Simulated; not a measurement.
# Ti: a failed or faulty run and its cure

System: Ti (3 atoms in the cell).
Method of run 1: DFT, r2SCAN, plane waves, PAW.

The structure derives from a Materials Project entry. Text and figures count atoms from 1; the logs count them from 0 in places.

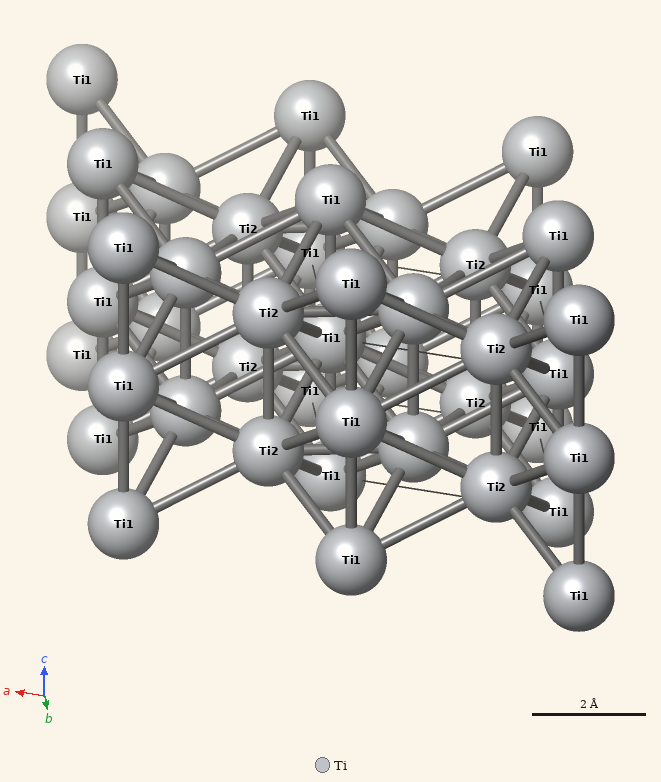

The structure (ball-and-stick view of the cell of the calculation, repeated 2 × 2 × 2, seen at an oblique angle; atoms are numbered from 1 in the order of the input). Near neighbours in the crystal (not all of them lie inside the picture): Ti has 14 Ti at 2.60 to 2.90 Å; Ti has 11 Ti at 2.59 to 2.90 Å.

**Input file, run 1**
```yaml
crystal:
  lattice:
    - [4.481279815, 0.0, 0.0]
    - [-2.2406399075, 3.8809021613, 0.0]
    - [0.0, 0.0, 2.6033949093]
  atoms:
    - { symbol: Ti, position: [0.0, 0.0, 0.0] }
    - { symbol: Ti, position: [0.3333333333, 0.6666666667, 0.5] }
    - { symbol: Ti, position: [0.6666666667, 0.3333333333, 0.5] }
basis:
  ecutwfc: "520 ev"
kpoints:
  mp_grid: { grid: [12, 12, 14] }
hamiltonian:
  xc: r2scan
scf:
  occupations: { method: gaussian, width: 0.1 }
  max_iter: 60
output:
  forces: true
  eigenvalues: true
  stress: true
```

Command:
```bash
dft run input.yaml --threads 1 --pin off --max-ram 1331MiB --backend cpu --events-out ev --progress --plain --runs-dir out
```

Hardware: 1 thread of Arm Neoverse N1, 90 GiB of memory available, shared host.

**Output (run 1)**
```
Error: YAML parse error: error: line 11 column 12: unknown unit factor `ev` — a unit is read by its exact case: `eV` is a unit here, `ev` is not
  --> <input>:11:12
   |
 9 |     - { symbol: Ti, position: [0.6666666667, 0.3333333333, 0.5] }
10 | basis:
11 |   ecutwfc: "520 ev"
   |            ^ unknown unit factor `ev` — a unit is read by its exact case: `eV` is a unit here, `ev` is not
12 | kpoints:
13 |   mp_grid: { grid: [12, 12, 14] }
   |
```

### What should be changed in this input?

A setting was made wrong on purpose: a cutoff in the wrong unit (`basis.ecutwfc`). The program refused the input: “YAML parse error: error: line 11 column 12: unknown unit factor `ev` — a unit is read by its exact case: `eV` is a unit here, `ev` is not --> <input>:11:12 | 9 | - { symbol: Ti, position: [0.6666666667, 0.3333333333, 0.5] } 10 | basis: 11 | ecutwfc: "520 ev" | ^ unknown unit factor `ev` — a unit is read by its exact …”

A run of the same system that converges differs from this input as follows (lines with − go, lines with + come):
```diff
-  ecutwfc: "520 ev"
+  ecutwfc: 500
-  max_iter: 60
```

**Output, shortened to warnings, some set-up lines, iterations and results (run 2)**
```
Basis set: ecut = 500 eV, 1143 PW (Γ), exchange–correlation on 144×144×80 points (64 copies of the dense FFT grid, shifted against one another)
Symmetry: 24 space group operations
k-points: 152 of 2016
Initial density: superposition of atomic densities (neutral atoms: chi_scale 0, normalization atom), corrected by the library's trained network
[...]
SCF iter   1: F=—  HF=-7512.653160 eV  |F-HF|=—  |Δ(HF+E_count)|=         —  Δρ=1.94e-2  dr2=1.62e-1  dr2_τ=4.24e-2  ethr=1.77e-3  ⟨swp⟩=4.1  Hψ=11592  notcnv=0
SCF iter   2: F=—  HF=-7512.768867 eV  |F-HF|=—  |Δ(HF+E_count)|=   1.16e-1  Δρ=1.06e-2  dr2=7.92e-2  dr2_τ=3.90e-3  ethr=4.51e-4  ⟨swp⟩=2.0  Hψ=7247  notcnv=0
SCF iter   3: F=—  HF=-7512.879144 eV  |F-HF|=—  |Δ(HF+E_count)|=   1.10e-1  Δρ=3.81e-2  dr2=1.43e0  dr2_τ=3.83e-2  ethr=2.20e-4  ⟨swp⟩=3.1  Hψ=6756  notcnv=0  recentre
SCF iter   4: F=—  HF=-7512.763548 eV  |F-HF|=—  |Δ(HF+E_count)|=   1.16e-1  Δρ=2.93e-3  dr2=2.27e-3  dr2_τ=3.28e-4  ethr=2.20e-4  ⟨swp⟩=2.1  Hψ=5316  notcnv=0
SCF iter   5: F=—  HF=-7512.765431 eV  |F-HF|=—  |Δ(HF+E_count)|=   1.88e-3  Δρ=2.21e-3  dr2=4.57e-3  dr2_τ=1.32e-4  ethr=6.29e-6  ⟨swp⟩=2.0  Hψ=6263  notcnv=0
SCF iter   6: F=—  HF=-7512.765221 eV  |F-HF|=—  |Δ(HF+E_count)|=   2.09e-4  Δρ=3.12e-4  dr2=2.39e-5  dr2_τ=2.08e-6  ethr=6.29e-6  ⟨swp⟩=2.0  Hψ=3993  notcnv=0
SCF iter   7: F=—  HF=-7512.765245 eV  |F-HF|=—  |Δ(HF+E_count)|=   2.37e-5  Δρ=1.88e-4  dr2=3.28e-5  dr2_τ=7.49e-7  ethr=6.64e-8  ⟨swp⟩=2.5  Hψ=6062  notcnv=0
SCF iter   8: F=—  HF=-7512.765243 eV  |F-HF|=—  |Δ(HF+E_count)|=   2.33e-6  Δρ=3.54e-5  dr2=1.17e-6  dr2_τ=3.12e-8  ethr=6.64e-8  ⟨swp⟩=1.9  Hψ=3752  notcnv=0
SCF iter   9: F=-7512.765243 eV  HF=-7512.765243 eV  |F-HF|=7.31e-8  |Δ(HF+E_count)|=   1.54e-8  Δρ=9.52e-6  dr2=8.62e-8  dr2_τ=1.91e-9  ethr=2.78e-10  ⟨swp⟩=3.1  Hψ=10868  …
SCF 1 converged in 9 iterations: F = -7512.765243 eV  dr2 = 8.62e-8
SCF converged after 9 iterations
Free energy (F): -7512.765243 eV
Harris-Foulkes:  -7512.765243 eV  (|F-HF|=7.31e-8)
Internal energy: -7512.752920 eV  (E = F + TS)
E sigma→0 (E₀):  -7512.759081 eV
Entropy (-TS):   -0.012323 eV (-4.108 meV/atom)
Fermi energy:    15.528981 eV
--- Per-component energies (eV) ---
  E_band       = -424.237751
  E_kinetic    = 829.377005
  E_local      = -2204.669734  (includes V_loc(G=0)·N_el)
  E_nonlocal   = 23.494359
  E_hartree    = 923.780265
  E_xc         = -282.139465
  E_vxc        = -403.514339  (∫ρ·V_xc dr)
  E_paw        = -3172.507565  (= ΣΔE_a)
  E_vpaw       = -544.188185  (= ΣTr[D̂ρ^β])
  E_aug_tail   = 0.000246  (compensation charges beyond the density's cutoff)
  E_vtau       = 27.701775  (kinetic-family band-sum trace: ∫τ·v_τ [+ j·A + Jᵃ·Aᵃ] dr)
  E_ewald      = -3629.327660
  E_core_change = -0.760371  (= ΣΔE_core)
  E_smearing   = -0.012323  (= −TS)
  E_closure    = -0.000000  (closes the sum)
  Σ components = -7512.765243   (vs F -7512.765243, Δ=0.00e0)
--- Forces (eV/Å), atoms counted from 1 ---
  atom   1  Ti     0.00000000    -0.00000000     0.00000000
  atom   2  Ti     0.00000000    -0.00000000     0.00000000
  atom   3  Ti     0.00000000     0.00000000     0.00000000
  max |Σ_I F_I| component: 5.55e-17 eV/Å
--- Stress (GPa, compression-positive) ---
       12.308707      -0.000000      -0.000000
       -0.000000      12.308707      -0.000000
       -0.000000      -0.000000      29.965435
  P = ⅓ Tr σ = 18.1943 GPa (181.943 kbar)
```

**The two runs side by side**

| quantity | run 1 | run 2 |
| --- | --- | --- |
| outcome | refused | converged |
| free energy per atom (eV) | – | −2504.2551 |
| gap on the mesh (eV) | – | 0.00 |
| pressure (GPa) | – | 18.19 |
| volume per atom (Å³) | – | 15.09 |
| largest force (eV/Å) | – | 0.000 |
| SCF iterations | – | 9 |
| irreducible k-points | – | 152 |
| plane waves at Γ | – | 1143 |
